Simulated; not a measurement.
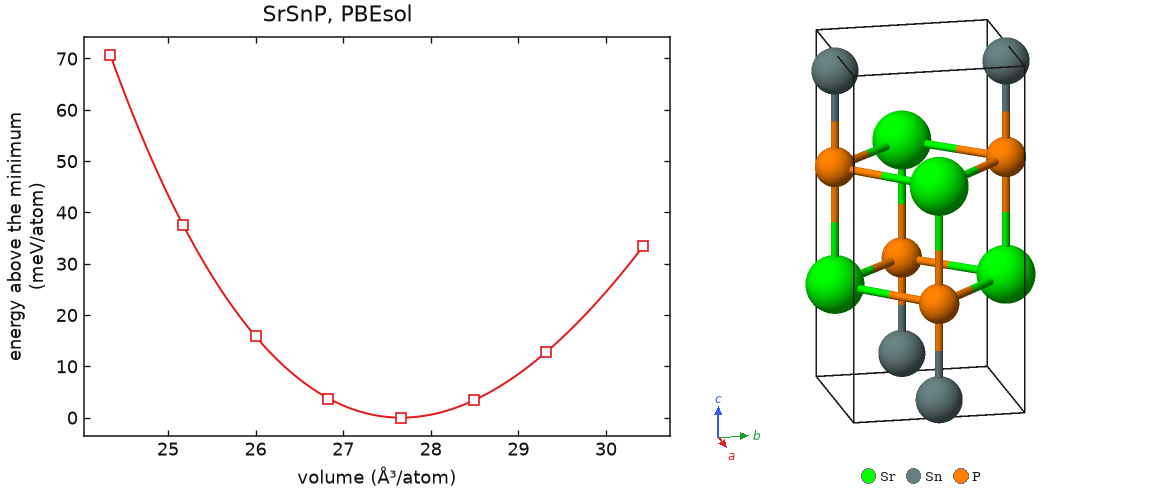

Energy above the minimum against volume for SrSnP, space group P4/nmm (No. 129). The conventional cell is drawn beside the plot.

A third-order Birch–Murnaghan fit gives V0 = 27.66 Å³/atom, B0 = 45.7 GPa and B′ = 4.1. The energy above the minimum is 70.7 meV/atom at volume 24.342 Å³/atom and 33.4 meV/atom at 30.427 Å³/atom; the lowest computed point is at volume 27.661 Å³/atom (0.0 meV/atom). The solid is metallic at every point.

Calculation: third-order Birch-Murnaghan fit to density functional energies at scaled volumes of the given relaxed cell, shape and atoms relaxed at each volume (as far as symmetry leaves them free); energies count from the fitted minimum; plane waves with PAW datasets, Γ-centred k mesh. Level: PBEsol, no spin polarisation.

```tsv
setting	value
wave cutoff	420 eV
k mesh	8×8×4
occupations	Gaussian
smearing width	0.1 eV
```

The given structure:
```
Sr Sn P
1.0
     4.32120    0.00000    0.00000
     0.00000    4.32120    0.00000
     0.00000    0.00000    8.88811
Sr Sn P
2 2 2
Direct
  0.00000 0.50000 0.66753
  0.50000 0.00000 0.33247
  0.50000 0.00000 0.94795
  0.00000 0.50000 0.05205
  0.00000 0.50000 0.32872
  0.50000 0.00000 0.67128
```

Wall-clock times with 6 atoms in the input, where recorded: PBEsol fixed-volume relaxation (7 runs), 13 to 35 s each; PBEsol cell relaxation, 61 s. They ran on 2 threads of various AMD EPYC, Arm Neoverse and Intel Xeon processors. Each time covers all that its run computed. The hosts were shared, so the times are rough. The program was a development build.
